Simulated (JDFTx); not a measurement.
# Geometry relaxation of Y (part 2 of 2)

Y (P6₃/mmc, 2 atoms in the cell); Kohn-Sham DFT of a periodic cell, PBE, PseudoDojo-SR-PBE-0.5-standard, no spin polarisation (JDFTx 1.7.0 (patched build)); cutoff 979.61 eV, 5×5×3 k-mesh, fermi-dirac of 0.05 eV. The structure derives from an entry of the Crystallography Open Database.

Geometry of the input (Å; fractional positions):
```
3.6474  0.0000  0.0000
-1.8237  3.1587  0.0000
0.0000  0.0000  5.7306
Y  0.6667  0.3333  0.7500
Y  0.3333  0.6667  0.2500
```

### What the program printed, continued
```
-------- Electronic minimization -----------
Will mix electronic density at each iteration.
	FillingsUpdate:  mu: +0.347472793  nElectrons: 22.000000
	FillingsUpdate:  mu: +0.347644446  nElectrons: 22.000000
SCF: Cycle:  0   F: -77.101556472845473   dF: -9.348e-04   |Residual|: 1.059e-03   |deigs|: 1.464e-04
	FillingsUpdate:  mu: +0.347653060  nElectrons: 22.000000
SCF: Cycle:  1   F: -77.101560819667142   dF: -4.347e-06   |Residual|: 6.761e-04   |deigs|: 1.776e-05
	FillingsUpdate:  mu: +0.347673851  nElectrons: 22.000000
SCF: Cycle:  2   F: -77.101561631599978   dF: -8.119e-07   |Residual|: 7.969e-05   |deigs|: 5.398e-05
	FillingsUpdate:  mu: +0.347672289  nElectrons: 22.000000
SCF: Cycle:  3   F: -77.101562047756005   dF: -4.162e-07   |Residual|: 4.657e-05   |deigs|: 5.680e-06
	FillingsUpdate:  mu: +0.347672364  nElectrons: 22.000000
SCF: Cycle:  4   F: -77.101562168446591   dF: -1.207e-07   |Residual|: 2.266e-05   |deigs|: 1.931e-06
	FillingsUpdate:  mu: +0.347672284  nElectrons: 22.000000
SCF: Cycle:  5   F: -77.101562221592118   dF: -5.315e-08   |Residual|: 1.255e-05   |deigs|: 1.348e-06
	FillingsUpdate:  mu: +0.347672410  nElectrons: 22.000000
SCF: Cycle:  6   F: -77.101562248296247   dF: -2.670e-08   |Residual|: 1.841e-05   |deigs|: 1.791e-06
	FillingsUpdate:  mu: +0.347672346  nElectrons: 22.000000
SCF: Cycle:  7   F: -77.101562258653601   dF: -1.036e-08   |Residual|: 2.727e-05   |deigs|: 1.031e-06
	FillingsUpdate:  mu: +0.347672559  nElectrons: 22.000000
SCF: Cycle:  8   F: -77.101562263384693   dF: -4.731e-09   |Residual|: 2.299e-05   |deigs|: 1.272e-06
	FillingsUpdate:  mu: +0.347672696  nElectrons: 22.000000
SCF: Cycle:  9   F: -77.101562265340945   dF: -1.956e-09   |Residual|: 1.926e-05   |deigs|: 1.030e-06
	FillingsUpdate:  mu: +0.347672722  nElectrons: 22.000000
SCF: Cycle: 10   F: -77.101562266188878   dF: -8.479e-10   |Residual|: 1.766e-05   |deigs|: 5.658e-07
	FillingsUpdate:  mu: +0.347672703  nElectrons: 22.000000
SCF: Cycle: 11   F: -77.101562266543411   dF: -3.545e-10   |Residual|: 1.950e-05   |deigs|: 5.298e-07
SCF: Converged (|Delta E|<1.000000e-09 for 2 iters).

Setting wave functions to eigenvectors of Hamiltonian
# Lattice vectors:
R =
[      6.94479      -3.4724            0  ]
[            0      6.01437            0  ]
[            0            0      10.6375  ]
unit cell volume = 444.315

# Strain tensor in Cartesian coordinates:
[   0.00757425            0            0  ]
[            0   0.00757425            0  ]
[            0            0    -0.017704  ]

# Stress tensor in Cartesian coordinates [Eh/a0^3]:
[ -1.42005e-06            0            0  ]
[            0 -1.42005e-06            0  ]
[            0            0 -4.29122e-06  ]

# Ionic positions in lattice coordinates:
ion Y   0.666666666666667   0.333333333333333   0.750000000000000 1
ion Y   0.333333333333333   0.666666666666667   0.250000000000000 1

# Forces in Cartesian coordinates:
force Y   0.000000000000000   0.000000000000000   0.000000000000000 1
force Y  -0.000000000000000  -0.000000000000000  -0.000000000000000 1

# Energy components:
   Eewald =      -57.6691968504966965
       EH =       13.2228985352967996
     Eloc =      -52.8401641499008647
      Enl =        8.5308653273643014
      Exc =      -15.8890650398277913
 Exc_core =        4.4942131143339159
       KE =       23.0504801568941282
-------------------------------------
     Etot =      -77.0999689063362013
       TS =        0.0015933602072112
-------------------------------------
        F =      -77.1015622665434108

LatticeMinimize: Iter:   2  F: -77.101562266543411  |grad|_K:  2.756e-04  alpha:  1.000e+00  linmin:  5.554e-01

#--- Lowdin population analysis ---
# oxidation-state Y +0.059 +0.059

-------- Electronic minimization -----------
Will mix electronic density at each iteration.
	FillingsUpdate:  mu: +0.347672703  nElectrons: 22.000000
	FillingsUpdate:  mu: +0.346491844  nElectrons: 22.000000
SCF: Cycle:  0   F: -77.101563076201231   dF: -2.087e-05   |Residual|: 2.299e-04   |deigs|: 3.420e-06
	FillingsUpdate:  mu: +0.346485065  nElectrons: 22.000000
SCF: Cycle:  1   F: -77.101563147727333   dF: -7.153e-08   |Residual|: 1.385e-04   |deigs|: 1.626e-05
	FillingsUpdate:  mu: +0.346473606  nElectrons: 22.000000
SCF: Cycle:  2   F: -77.101563183951924   dF: -3.622e-08   |Residual|: 2.016e-05   |deigs|: 2.918e-05
	FillingsUpdate:  mu: +0.346473338  nElectrons: 22.000000
SCF: Cycle:  3   F: -77.101563190705960   dF: -6.754e-09   |Residual|: 1.215e-05   |deigs|: 6.058e-07
	FillingsUpdate:  mu: +0.346472571  nElectrons: 22.000000
SCF: Cycle:  4   F: -77.101563194727987   dF: -4.022e-09   |Residual|: 2.219e-06   |deigs|: 1.962e-06
	FillingsUpdate:  mu: +0.346472688  nElectrons: 22.000000
SCF: Cycle:  5   F: -77.101563196070089   dF: -1.342e-09   |Residual|: 2.325e-06   |deigs|: 3.040e-07
	FillingsUpdate:  mu: +0.346472554  nElectrons: 22.000000
SCF: Cycle:  6   F: -77.101563196778258   dF: -7.082e-10   |Residual|: 2.554e-06   |deigs|: 6.677e-07
	FillingsUpdate:  mu: +0.346472580  nElectrons: 22.000000
SCF: Cycle:  7   F: -77.101563197016247   dF: -2.380e-10   |Residual|: 3.716e-06   |deigs|: 4.698e-07
SCF: Converged (|Delta E|<1.000000e-09 for 2 iters).

Setting wave functions to eigenvectors of Hamiltonian
# Lattice vectors:
R =
[      6.94897     -3.47448            0  ]
[            0      6.01798            0  ]
[            0            0      10.6561  ]
unit cell volume = 445.624

# Strain tensor in Cartesian coordinates:
[   0.00817969            0            0  ]
[            0   0.00817969            0  ]
[            0            0   -0.0159914  ]

# Stress tensor in Cartesian coordinates [Eh/a0^3]:
[  1.71077e-06            0            0  ]
[            0  1.71077e-06            0  ]
[            0            0   1.6391e-06  ]

# Ionic positions in lattice coordinates:
ion Y   0.666666666666667   0.333333333333333   0.750000000000000 1
ion Y   0.333333333333333   0.666666666666667   0.250000000000000 1

# Forces in Cartesian coordinates:
force Y  -0.000000000000000  -0.000000000000000  -0.000000000000000 1
force Y  -0.000000000000000  -0.000000000000000  -0.000000000000000 1

# Energy components:
   Eewald =      -57.6137148454414856
       EH =       13.2466983560129830
     Eloc =      -52.9164849205365684
      Enl =        8.5308059603620414
      Exc =      -15.8872295029458677
 Exc_core =        4.4942130995702776
       KE =       23.0457467052326095
-------------------------------------
     Etot =      -77.0999651477460191
       TS =        0.0015980492702273
-------------------------------------
        F =      -77.1015631970162474

LatticeMinimize: Iter:   3  F: -77.101563197016247  |grad|_K:  1.705e-04  alpha:  1.000e+00  linmin:  8.669e-01

#--- Lowdin population analysis ---
# oxidation-state Y +0.059 +0.059

-------- Electronic minimization -----------
Will mix electronic density at each iteration.
	FillingsUpdate:  mu: +0.346472580  nElectrons: 22.000000
	FillingsUpdate:  mu: +0.347007577  nElectrons: 22.000000
SCF: Cycle:  0   F: -77.101563630947922   dF: -3.381e-06   |Residual|: 8.415e-05   |deigs|: 6.247e-07
	FillingsUpdate:  mu: +0.347009173  nElectrons: 22.000000
SCF: Cycle:  1   F: -77.101563667035734   dF: -3.609e-08   |Residual|: 5.901e-05   |deigs|: 3.104e-06
	FillingsUpdate:  mu: +0.347013316  nElectrons: 22.000000
[... 3 further cycles ...]
SCF: Cycle:  5   F: -77.101563686435625   dF: -4.845e-10   |Residual|: 2.199e-06   |deigs|: 1.036e-06
	FillingsUpdate:  mu: +0.347015291  nElectrons: 22.000000
SCF: Cycle:  6   F: -77.101563686603711   dF: -1.681e-10   |Residual|: 1.777e-06   |deigs|: 3.604e-07
SCF: Converged (|Delta E|<1.000000e-09 for 2 iters).

Setting wave functions to eigenvectors of Hamiltonian
# Lattice vectors:
R =
[      6.94593     -3.47296            0  ]
[            0      6.01535            0  ]
[            0            0      10.6517  ]
unit cell volume = 445.052

# Strain tensor in Cartesian coordinates:
[   0.00773905            0            0  ]
[            0   0.00773905            0  ]
[            0            0   -0.0163957  ]

# Stress tensor in Cartesian coordinates [Eh/a0^3]:
[  2.32511e-08            0            0  ]
[            0  2.32511e-08            0  ]
[            0            0 -5.00402e-08  ]

# Ionic positions in lattice coordinates:
ion Y   0.666666666666667   0.333333333333333   0.750000000000000 1
ion Y   0.333333333333333   0.666666666666667   0.250000000000000 1

# Forces in Cartesian coordinates:
force Y   0.000000000000000   0.000000000000000   0.000000000000000 1
force Y  -0.000000000000000  -0.000000000000000   0.000000000000000 1

# Energy components:
   Eewald =      -57.6384280236368269
       EH =       13.2359663488971400
     Eloc =      -52.8823506901833511
      Enl =        8.5308343994621172
      Exc =      -15.8880263805349795
 Exc_core =        4.4942131004962933
       KE =       23.0478259291624035
-------------------------------------
     Etot =      -77.0999653163371903
       TS =        0.0015983702665201
-------------------------------------
        F =      -77.1015636866037113

LatticeMinimize: Iter:   4  F: -77.101563686603711  |grad|_K:  3.489e-06  alpha:  1.000e+00  linmin:  5.328e-03
LatticeMinimize: Converged (|Delta F|<1.000000e-06 for 2 iters).

#--- Lowdin population analysis ---
# oxidation-state Y +0.059 +0.059

Dumping 'run.eigStats' ...
	eMin: -1.219936 at state 0 ( [ +0.000000 +0.000000 +0.000000 ] spin 0 )
	HOMO: +0.346435 at state 9 ( [ +0.200000 +0.400000 +0.333333 ] spin 0 )
	mu  : +0.347015
	LUMO: +0.350789 at state 7 ( [ +0.200000 +0.200000 +0.333333 ] spin 0 )
	eMax: +0.529431 at state 8 ( [ +0.200000 +0.400000 +0.000000 ] spin 0 )
	HOMO-LUMO gap: +0.004354
	Optical gap  : +0.006112 at state 7 ( [ +0.200000 +0.200000 +0.333333 ] spin 0 )
Done!
```

### Trajectory as extended XYZ (Å, eV, eV/Å), 5 frames, from step=0 to step=4
```
2
Lattice="3.6474 0.0000 0.0000 -1.8237 3.1587 0.0000 0.0000 0.0000 5.7306" Properties=species:S:1:pos:R:3:forces:R:3 step=0 energy=-2098.03477
Y     1.8237    1.0529    4.2980    0.0000   0.0000   0.0000
Y     0.0000    2.1058    1.4327    0.0000   0.0000   0.0000
2
Lattice="3.6506 0.0000 0.0000 -1.8253 3.1616 0.0000 0.0000 0.0000 5.7184" Properties=species:S:1:pos:R:3:forces:R:3 step=1 energy=-2098.03608
Y     1.8253    1.0539    4.2888    0.0000   0.0000   0.0000
Y     0.0000    2.1077    1.4296    0.0000   0.0000   0.0000
2
Lattice="3.6750 0.0000 0.0000 -1.8375 3.1827 0.0000 0.0000 0.0000 5.6291" Properties=species:S:1:pos:R:3:forces:R:3 step=2 energy=-2098.04039
Y     1.8375    1.0609    4.2218    0.0000   0.0000   0.0000
Y     0.0000    2.1218    1.4073    0.0000   0.0000   0.0000
2
Lattice="3.6772 0.0000 0.0000 -1.8386 3.1846 0.0000 0.0000 0.0000 5.6390" Properties=species:S:1:pos:R:3:forces:R:3 step=3 energy=-2098.04042
Y     1.8386    1.0615    4.2292    0.0000   0.0000   0.0000
Y     0.0000    2.1231    1.4097    0.0000   0.0000   0.0000
2
Lattice="3.6756 0.0000 0.0000 -1.8378 3.1832 0.0000 0.0000 0.0000 5.6366" Properties=species:S:1:pos:R:3:forces:R:3 step=4 energy=-2098.04043
Y     1.8378    1.0611    4.2275    0.0000   0.0000   0.0000
Y     0.0000    2.1221    1.4092    0.0000   0.0000   0.0000
```

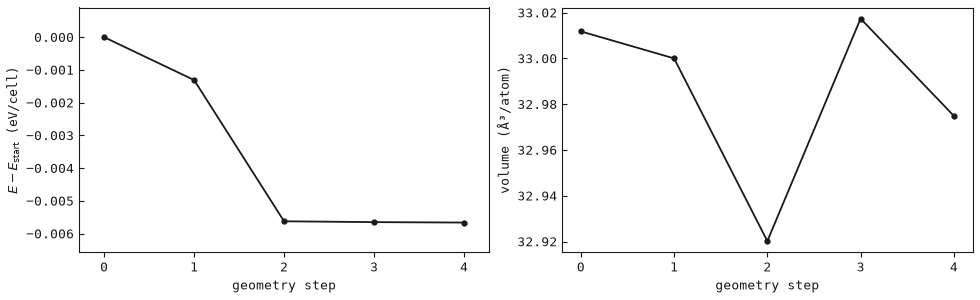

**Figure 1.** Progress of the relaxation, step by step (steps are counted from 0).

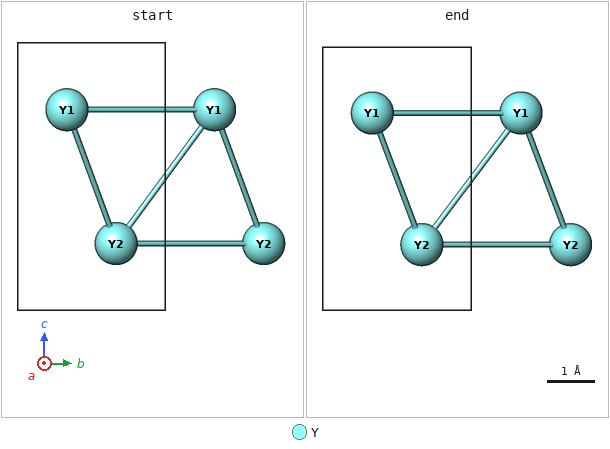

**Figure 2.** Before (left) and after (right) the relaxation, at one scale (ball-and-stick view of the cell of the calculation, repeated 1 × 2 × 1, along the a axis). The atoms keep their places relative to the cell (all moves are under 0.005 Å). The drawn cell changes as follows: a = b 3.647 → 3.676 Å (+0.8 %), c 5.731 → 5.637 Å (−1.6 %); the volume changes by −0.1 %. Distances before and after: Y1–Y1 3.647 → 3.676 Å, Y1–Y2 3.556 → 3.528 Å. The space group stays P6_3/mmc (No. 194). The energy falls by 5.7 meV per cell of the calculation in 4 geometry steps. All forces vanish by symmetry, so only the cell relaxes. (Atoms are counted from 1 in the order of the input.)

### Results in brief

- outcome: converged
- space group (tolerance 0.01 Å): P6₃/mmc (194)
- electrons treated: 22
- free energy: −2098.0404 eV
- Fermi energy: 9.443 eV
- gap on the k-point mesh: none (metallic)
- pressure: 0.00 GPa
- final volume: 65.95 Å³
- largest force (length of the vector) at the end: under 0.001 eV/Å
- final cell: a = 3.676 Å, b = 3.676 Å, c = 5.637 Å, α = 90.00°, β = 90.00°, γ = 120.00°

Points of doubt noted for this run: coarse mesh.

Hardware: one thread of AMD EPYC 9R45 (Zen 5). The host was shared with other jobs.
